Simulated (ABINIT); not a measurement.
## Run report: CsI, effective mass calculation (part 1 of 3)

- system: CsI (Pm-3m, 2 atoms in the cell)
- method: Kohn-Sham DFT of a periodic cell, PBE, spin-orbit coupling, JTH PAW PBE v2.0, no spin polarisation (ABINIT 10.8.3)

The structure derives from an entry of the Crystallography Open Database.

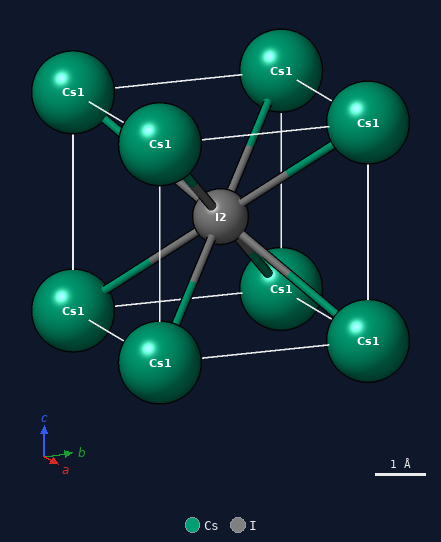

**Figure 1.** The structure (ball-and-stick view of the cell of the calculation, seen slightly off an axis; atoms are numbered from 1 in the order of the input). Near neighbours in the crystal (not all of them lie inside the picture): Cs has 8 I at 3.95 Å; I has 8 Cs at 3.95 Å.

**Input**
```
ndtset 3

pp_dirpath "./"
pseudos "Cs.GGA_PBE-JTH.xml, I.GGA_PBE-JTH.xml"

acell 3*1.0
rprim
     8.6298122933     0.0000000000     0.0000000000
     0.0000000000     8.6298122933     0.0000000000
     0.0000000000     0.0000000000     8.6298122933
ntypat 2
znucl 55 53
natom 2
typat 1 2
xred
            0.0            0.0            0.0
            1/2            1/2            1/2

ecut 435.382180 eV
pawecutdg 32.0
pawxcdev 0

ixc 11

occopt 1

nspinor 2
nspden 1
pawspnorb 1

nstep 80
diemac 6.0

iomode 3
prteig 0
prtebands 0

kptopt1 4
ngkpt1 4 4 4
nshiftk1 1
shiftk1 0.0 0.0 0.0
nband1 16
tolvrs1 1.0e-11
prtden1 1
prtwf1 0

kptopt2 0
nkpt2 1
kpt2
  0.0 0.0 0.0
istwfk2 1*1
nband2 22
getden2 1
kptopt3 0
nkpt3 1
kpt3
  0.0 0.0 0.0
istwfk3 1*1
nband3 22
getden3 1

iscf2 -2
nbdbuf2 2
tolwfr2 1.0e-20
nstep2 200

iscf3 -3
getwfk3 2
rfelfd3 2
rfdir3 1 1 1
nqpt3 1
qpt3 0.0 0.0 0.0
tolwfr3 1.0e-20
nbdbuf3 2
nstep3 200
efmas3 1
efmas_bands3 13 18
efmas_calc_dirs3 1
efmas_n_dirs3 5
efmas_dirs3
  1 0 0
  0 1 0
  0 0 1
  1 1 0
  1 1 1
efmas_ntheta3 60
prtwf3 0
prtden3 0
prtpot3 0
```

Hardware: 1 thread of Intel Xeon @ 2.50GHz (Skylake/Cascade Lake), 12 GiB of memory available, shared host.

Launch command:
```bash
abinit run.abi > log 2>&1
```

**Output**
```
.Version 10.8.3 of ABINIT
 DATASET    1 : space group P4 3 2 (#207); Bravais cP (primitive cubic)
================================================================================
 Values of the parameters that define the memory need for DATASET  1.
     intxc =       0    ionmov =       0      iscf =      17    lmnmax =      18
     lnmax =       6     mgfft =      32  mpssoang =       3    mqgrid =    3001
     natom =       2  nloc_mem =       2    nspden =       1   nspinor =       2
    nsppol =       1      nsym =      24    n1xccc =       1    ntypat =       2
    occopt =       1   xclevel =       2
       mpw =        1986          nfft =       32768          nkpt =          10
 PAW method is used; the additional fine FFT grid is defined by:
   mgfftf=        45    nfftf =     91125
================================================================================
================================================================================

 DATASET    2 : space group P4 3 2 (#207); Bravais cP (primitive cubic)
================================================================================
 Values of the parameters that define the memory need for DATASET  2.
     intxc =       0    ionmov =       0      iscf =      -2    lmnmax =      18
     lnmax =       6     mgfft =      32  mpssoang =       3    mqgrid =    3001
     natom =       2  nloc_mem =       2    nspden =       1   nspinor =       2
    nsppol =       1      nsym =      24    n1xccc =       1    ntypat =       2
    occopt =       1   xclevel =       2
       mpw =        1935          nfft =       32768          nkpt =           1
 PAW method is used; the additional fine FFT grid is defined by:
   mgfftf=        45    nfftf =     91125
================================================================================
================================================================================

 DATASET    3 : space group P4 3 2 (#207); Bravais cP (primitive cubic)
================================================================================
 Values of the parameters that define the memory need for DATASET  3 (RF).
     intxc =       0      iscf =      -3    lmnmax =      18     lnmax =       6
     mgfft =      32  mpssoang =       3    mqgrid =    3001     natom =       2
  nloc_mem =       2    nspden =       1   nspinor =       2    nsppol =       1
      nsym =      24    n1xccc =       1    ntypat =       2    occopt =       1
   xclevel =       2
      nfft =       32768          nkpt =           1
================================================================================
================================================================================

--------------------------------------------------------------------------------
------------- Echo of variables that govern the present computation ------------
--------------------------------------------------------------------------------
 -outvars: echo values of preprocessed input variables --------
            acell      1.0000000000E+00  1.0000000000E+00  1.0000000000E+00 Bohr
              amu      1.32905430E+02  1.26904470E+02
           diemac      6.00000000E+00
             ecut      1.60000000E+01 Hartree
           getden1          0
           getden2          1
           getden3          1
           getwfk1          0
           getwfk2          0
           getwfk3          2
             iscf1         17
             iscf2         -2
             iscf3         -3
              ixc          11
           jdtset        1    2    3
           kptopt1          4
           kptopt2          0
           kptopt3          0
         kptrlatt        4    0    0      0    4    0      0    0    4
          kptrlen1     3.45192492E+01
          kptrlen2     3.00000000E+01
          kptrlen3     3.00000000E+01
            natom           2
            nband1         16
            nband2         22
            nband3         22
           nbdbuf1          0
           nbdbuf2          2
           nbdbuf3          2
           ndtset           3
            ngfft          32      32      32
          ngfftdg          45      45      45
             nkpt1         10
             nkpt2          1
             nkpt3          1
             nqpt1          0
             nqpt2          0
             nqpt3          1
          nspinor           2
            nstep1         80
            nstep2        200
            nstep3        200
             nsym          24
           ntypat           2
        optdriver1          0
        optdriver2          0
        optdriver3          1
        pawcpxocc           2
        pawecutdg      3.20000000E+01 Hartree
        pawspnorb           1
         pawxcdev           0
           prtden1          1
           prtden2          1
           prtden3          0
        prtebands           0
           prteig           0
            prtwf1          0
            prtwf2          1
            prtwf3          0
           rfelfd1          0
           rfelfd2          0
           rfelfd3          2
            rprim      8.6298122933E+00  0.0000000000E+00  0.0000000000E+00
                       0.0000000000E+00  8.6298122933E+00  0.0000000000E+00
                       0.0000000000E+00  0.0000000000E+00  8.6298122933E+00
           shiftk1     0.00000000E+00  0.00000000E+00  0.00000000E+00
           shiftk2     5.00000000E-01  5.00000000E-01  5.00000000E-01
           shiftk3     5.00000000E-01  5.00000000E-01  5.00000000E-01
          spgroup         207
           tolvrs1     1.00000000E-11
           tolvrs2     0.00000000E+00
           tolvrs3     0.00000000E+00
           tolwfr1     0.00000000E+00
           tolwfr2     1.00000000E-20
           tolwfr3     1.00000000E-20
            typat      1  2
           useylm           1
           xangst      0.0000000000E+00  0.0000000000E+00  0.0000000000E+00
                       2.2833499984E+00  2.2833499984E+00  2.2833499984E+00
            xcart      0.0000000000E+00  0.0000000000E+00  0.0000000000E+00
                       4.3149061467E+00  4.3149061467E+00  4.3149061467E+00
             xred      0.0000000000E+00  0.0000000000E+00  0.0000000000E+00
                       5.0000000000E-01  5.0000000000E-01  5.0000000000E-01
            znucl       55.00000   53.00000

================================================================================

 chkinp: Checking input parameters for consistency, jdtset=   1.

 chkinp: Checking input parameters for consistency, jdtset=   2.

 chkinp: Checking input parameters for consistency, jdtset=   3.

================================================================================
== DATASET  1 ==================================================================

--- !DatasetInfo
iteration_state: {dtset: 1, }
dimensions: {natom: 2, nkpt: 10, mband: 16, nsppol: 1, nspinor: 2, nspden: 1, mpw: 1986, }
cutoff_energies: {ecut:  16.0, pawecutdg:  32.0, }
electrons: {nelect:   1.60000000E+01, charge:   0.00000000E+00, occopt:   1.00000000E+00, tsmear:   1.00000000E-02, }
meta: {optdriver: 0, ionmov: 0, optcell: 0, iscf: 17, paral_kgb: 0, }
...

 Exchange-correlation functional for the present dataset will be:
  GGA: Perdew-Burke-Ernzerhof functional - ixc=11
  J.P.Perdew, K.Burke, M.Ernzerhof, PRL 77, 3865 (1996)

 Real(R)+Recip(G) space primitive vectors, cartesian coordinates (Bohr,Bohr^-1):
 R(1)=  8.6298123  0.0000000  0.0000000  G(1)=  0.1158774  0.0000000  0.0000000
 R(2)=  0.0000000  8.6298123  0.0000000  G(2)=  0.0000000  0.1158774  0.0000000
 R(3)=  0.0000000  0.0000000  8.6298123  G(3)=  0.0000000  0.0000000  0.1158774
 Unit cell volume ucvol=  6.4269371E+02 bohr^3
 Angles (23,13,12)=  9.00000000E+01  9.00000000E+01  9.00000000E+01 degrees

 Coarse grid specifications (used for wave-functions):

 getcut: wavevector=  0.0000  0.0000  0.0000  ngfft=  32  32  32
         ecut(hartree)=     16.000   => boxcut(ratio)=   2.05932

 Fine grid specifications (used for densities):

 getcut: wavevector=  0.0000  0.0000  0.0000  ngfft=  45  45  45
         ecut(hartree)=     32.000   => boxcut(ratio)=   2.00222

--- Pseudopotential description ------------------------------------------------
- pspini: atom type   1  psp file is ./Cs.GGA_PBE-JTH.xml
 Pseudopotential format is: paw10
 basis_size (lnmax)=  6 (lmn_size= 18), orbitals=   0   0   1   1   2   2
 Spheres core radius: rc_sph= 2.20660278
 Shapefunction is SIN type: shapef(r)=[sin(pi*r/rshp)/(pi*r/rshp)]**2
 Radius for shape functions =  2.00394208
 Compensation charge density is not taken into account in XC energy/potential

- pspini: atom type   2  psp file is ./I.GGA_PBE-JTH.xml
 Pseudopotential format is: paw10
 basis_size (lnmax)=  4 (lmn_size=  8), orbitals=   0   0   1   1
 Spheres core radius: rc_sph= 2.30022271
 Shapefunction is SIN type: shapef(r)=[sin(pi*r/rshp)/(pi*r/rshp)]**2
 Radius for shape functions =  2.10879093
 Compensation charge density is not taken into account in XC energy/potential

   2.17409093E+03                                ecore*ucvol(ha*bohr**3)
--------------------------------------------------------------------------------

================================================================================

--- !BeginCycle
iteration_state: {dtset: 1, }
solver: {iscf: 17, nstep: 80, nline: 4, wfoptalg: 10, }
tolerances: {tolvrs: 1.00E-11, }
...

     iter   Etot(hartree)      deltaE(h)  residm     nres2
 ETOT  1  -32.227265271388    -3.223E+01 1.414E-02 3.036E-01
 ETOT  2  -32.245855232990    -1.859E-02 2.643E-06 5.078E-02
 ETOT  3  -32.245690893035     1.643E-04 3.039E-06 1.680E-02
 ETOT  4  -32.245755117730    -6.422E-05 3.832E-06 5.876E-04
 ETOT  5  -32.245774178721    -1.906E-05 5.115E-08 3.156E-05
 ETOT  6  -32.245775350502    -1.172E-06 1.191E-09 8.187E-07
 ETOT  7  -32.245775399631    -4.913E-08 6.420E-11 7.951E-08
 ETOT  8  -32.245775404649    -5.018E-09 8.908E-13 2.074E-09
 ETOT  9  -32.245775404760    -1.111E-10 9.522E-14 1.200E-10
 ETOT 10  -32.245775404758     1.386E-12 4.326E-14 5.940E-12

 At SCF step   10       nres2   =  5.94E-12 < tolvrs=  1.00E-11 =>converged.

 Cartesian components of stress tensor (hartree/bohr^3)
  sigma(1 1)= -2.79568023E-05  sigma(3 2)=  0.00000000E+00
  sigma(2 2)= -2.79568023E-05  sigma(3 1)=  0.00000000E+00
  sigma(3 3)= -2.79568023E-05  sigma(2 1)=  0.00000000E+00

--- !ResultsGS
iteration_state: {dtset: 1, }
comment   : Summary of ground state results
lattice_vectors:
- [  8.6298123,   0.0000000,   0.0000000, ]
- [  0.0000000,   8.6298123,   0.0000000, ]
- [  0.0000000,   0.0000000,   8.6298123, ]
lattice_lengths: [   8.62981,    8.62981,    8.62981, ]
lattice_angles: [ 90.000,  90.000,  90.000, ] # degrees, (23, 13, 12)
lattice_volume:   6.4269371E+02
convergence: {deltae:  1.386E-12, res2:  5.940E-12, residm:  4.326E-14, diffor: null, }
etotal    :  -3.22457754E+01
entropy   :   0.00000000E+00
fermie    :  -8.67011361E-02
cartesian_stress_tensor: # hartree/bohr^3
- [ -2.79568023E-05,   0.00000000E+00,   0.00000000E+00, ]
- [  0.00000000E+00,  -2.79568023E-05,   0.00000000E+00, ]
- [  0.00000000E+00,   0.00000000E+00,  -2.79568023E-05, ]
pressure_GPa:   8.2252E-01
xred      :
- [  0.0000E+00,   0.0000E+00,   0.0000E+00, Cs]
- [  5.0000E-01,   5.0000E-01,   5.0000E-01,  I]
cartesian_forces: # hartree/bohr
- [ -0.00000000E+00,  -0.00000000E+00,  -0.00000000E+00, ]
- [ -0.00000000E+00,  -0.00000000E+00,  -0.00000000E+00, ]
force_length_stats: {min:   0.00000000E+00, max:   0.00000000E+00, mean:   0.00000000E+00, }
...

 Integrated electronic density in atomic spheres:
 ------------------------------------------------
 Atom  Sphere_radius  Integrated_density
    1        2.20660          5.37742584
    2        2.30022          4.00885467

================================================================================

 ----iterations are completed or convergence reached----

 Mean square residual over all n,k,spin=   90.934E-16; max=  43.265E-15
 reduced coordinates (array xred) for    2 atoms
       0.000000000000      0.000000000000      0.000000000000
       0.500000000000      0.500000000000      0.500000000000
 rms dE/dt=  0.0000E+00; max dE/dt=  0.0000E+00; dE/dt below (all hartree)
    1       0.000000000000      0.000000000000      0.000000000000
    2       0.000000000000      0.000000000000      0.000000000000

 cartesian coordinates (angstrom) at end:
    1      0.00000000000000     0.00000000000000     0.00000000000000
    2      2.28334999844341     2.28334999844341     2.28334999844341

 cartesian forces (hartree/bohr) at end:
    1     -0.00000000000000    -0.00000000000000    -0.00000000000000
    2     -0.00000000000000    -0.00000000000000    -0.00000000000000
 frms,max,avg= 0.0000000E+00 0.0000000E+00   0.000E+00  0.000E+00  0.000E+00 h/b

 cartesian forces (eV/Angstrom) at end:
    1     -0.00000000000000    -0.00000000000000    -0.00000000000000
    2     -0.00000000000000    -0.00000000000000    -0.00000000000000
 frms,max,avg= 0.0000000E+00 0.0000000E+00   0.000E+00  0.000E+00  0.000E+00 e/A
 length scales=  1.000000000000  1.000000000000  1.000000000000 bohr
              =  0.529177210544  0.529177210544  0.529177210544 angstroms
 Fermi (or HOMO) energy (hartree) =  -0.08670   Average Vxc (hartree)=  -0.28938
 Eigenvalues (hartree) for nkpt=  10  k points:
 kpt#   1, nband= 16, wtk=  0.01563, kpt=  0.0000  0.0000  0.0000 (reduced coord)
  -0.84446   -0.84446   -0.48688   -0.48688   -0.39689   -0.39689   -0.33761   -0.33761
  -0.33761   -0.33761   -0.12450   -0.12450   -0.08670   -0.08670   -0.08670   -0.08670
 prteigrs : prtvol=0 or 1, do not print more k-points.

--- !EnergyTerms
iteration_state     : {dtset: 1, }
comment             : Components of total free energy in Hartree
kinetic             :  8.77189839752625E+00
hartree             :  4.06231996305099E+00
xc                  : -1.65718697808212E+01
Ewald energy        : -2.72249609021525E+01
psp_core            :  3.38277922582733E+00
local_psp           : -1.14468278268185E+01
PAW spherical_terms :  6.78088530618512E+00
total_energy        : -3.22457756172025E+01
total_energy_eV     : -8.77452255120933E+02
...

--- !EnergyTermsDC
iteration_state     : {dtset: 1, }
comment             : '"Double-counting" decomposition of free energy'
band_energy         : -5.54930434946855E+00
Ewald energy        : -2.72249609021525E+01
psp_core            :  3.38277922582733E+00
xc_dc               : -1.17402462682715E+01
PAW spherical_terms :  8.88595688930679E+00
total_energy_dc     : -3.22457754047584E+01
total_energy_dc_eV  : -8.77452249340036E+02
...

--- !EnergyTermsWithPAWCore
iteration_state     : {dtset: 1, }
comment             : 'Components of total free energy, including PAW core contributions'
Total energy        : -1.49035401554983E+04
Total energy DC     : -1.49035401552859E+04
Total energy (eV)   : -4.05545987603752E+05
Total energy DC (eV): -4.05545987597972E+05
...

 Cartesian components of stress tensor (hartree/bohr^3)
  sigma(1 1)= -2.79568023E-05  sigma(3 2)=  0.00000000E+00
  sigma(2 2)= -2.79568023E-05  sigma(3 1)=  0.00000000E+00
  sigma(3 3)= -2.79568023E-05  sigma(2 1)=  0.00000000E+00

-Cartesian components of stress tensor (GPa)         [Pressure=  8.2252E-01 GPa]
- sigma(1 1)= -8.22517521E-01  sigma(3 2)=  0.00000000E+00
- sigma(2 2)= -8.22517521E-01  sigma(3 1)=  0.00000000E+00
- sigma(3 3)= -8.22517521E-01  sigma(2 1)=  0.00000000E+00

================================================================================
== DATASET  2 ==================================================================

--- !DatasetInfo
iteration_state: {dtset: 2, }
dimensions: {natom: 2, nkpt: 1, mband: 22, nsppol: 1, nspinor: 2, nspden: 1, mpw: 1935, }
cutoff_energies: {ecut:  16.0, pawecutdg:  32.0, }
electrons: {nelect:   1.60000000E+01, charge:   0.00000000E+00, occopt:   1.00000000E+00, tsmear:   1.00000000E-02, }
meta: {optdriver: 0, ionmov: 0, optcell: 0, iscf: -2, paral_kgb: 0, }
...

 mkfilename : getden/=0, take file _DEN from output of DATASET   1.

 Exchange-correlation functional for the present dataset will be:
  GGA: Perdew-Burke-Ernzerhof functional - ixc=11
  J.P.Perdew, K.Burke, M.Ernzerhof, PRL 77, 3865 (1996)
```

The ABINIT run behind this (2 atoms in its input) took 47 s of wall time on one thread of Intel Xeon Platinum 8259CL (Skylake/Cascade Lake). The machine was shared with other jobs.
